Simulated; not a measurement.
System: Ta, space group Fm-3m (No. 225).

Structure:
```
CELL_PARAMETERS angstrom
-4.20786 4.20786 0.00000
-4.20786 0.00000 4.20786
0.00000 4.20786 4.20786
ATOMIC_POSITIONS crystal
Ta 0.00000 0.00000 0.00000
Ta 0.50000 0.00000 0.00000
Ta 0.00000 0.50000 0.00000
Ta 0.00000 0.00000 0.50000
Ta 0.50000 0.50000 0.00000
Ta 0.50000 0.00000 0.50000
Ta 0.00000 0.50000 0.50000
Ta 0.50000 0.50000 0.50000
```

Computed with an electronic-structure code: one atom of a crystal moved along a line, all else fixed, by plane-wave density functional theory with PAW datasets, free energies less that of the undisturbed cell, pressure positive in compression; scalar-relativistic. Level: r2SCAN, no spin polarisation.

```tsv
setting	value
wave cutoff	500 eV
k mesh	12×12×12
occupations	Gaussian
smearing width	0.15 eV
k shift	(0, 0, 0) (mesh steps)
start	relaxed
moved atom	1
direction	(0.7071, -0.7071, 0) (Cartesian unit vector)
```

Describe the result: the energy change, force along the direction (sum over moved atoms) and pressure against displacement. The displacement takes the values −0.4500, −0.2250, 0.0000, 0.3375 Å.

The energy rises on both sides of the starting structure, which is therefore the lowest of these points. The energy change is 0.8826 eV/cell at displacement −0.4500 Å and 0.5029 eV/cell at 0.3375 Å; the lowest computed point is at displacement 0.0000 Å (0.0000 eV/cell). The force along the direction (sum over moved atoms) falls from 3.84 eV/Å at displacement −0.4500 Å to −2.91 eV/Å at 0.3375 Å, and changes sign near 0.00 Å. The pressure goes from 2.713 GPa at displacement −0.4500 Å to 1.575 GPa at 0.3375 Å, not monotonically, with a low of 0.016 GPa at 0.0000 Å.

```tsv
displacement (Å)	energy change (eV/cell)	force along the direction (sum over moved atoms) (eV/Å)	pressure (GPa)
-0.4500	0.8826	3.84	2.713
-0.2250	0.2272	1.99	0.712
0.0000	0.0000	0.00	0.016
0.3375	0.5029	-2.91	1.575
```

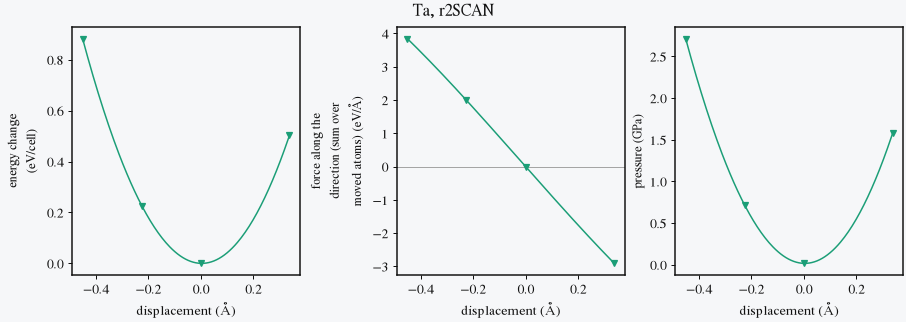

Cost: 4 of the runs behind this (r2SCAN single point; inputs of 8 atoms) took 2 to 2.3 min of wall time each, on 1 to 2 threads of AMD EPYC (Zen 3) or AMD EPYC 9R45 (Zen 5). Launch command of the longest: `dft run input.yaml --threads 2 --pin off --max-ram 5120MiB --backend cpu --events-out ev --progress --plain --runs-dir out`. The hosts were shared, and the program was a development build.
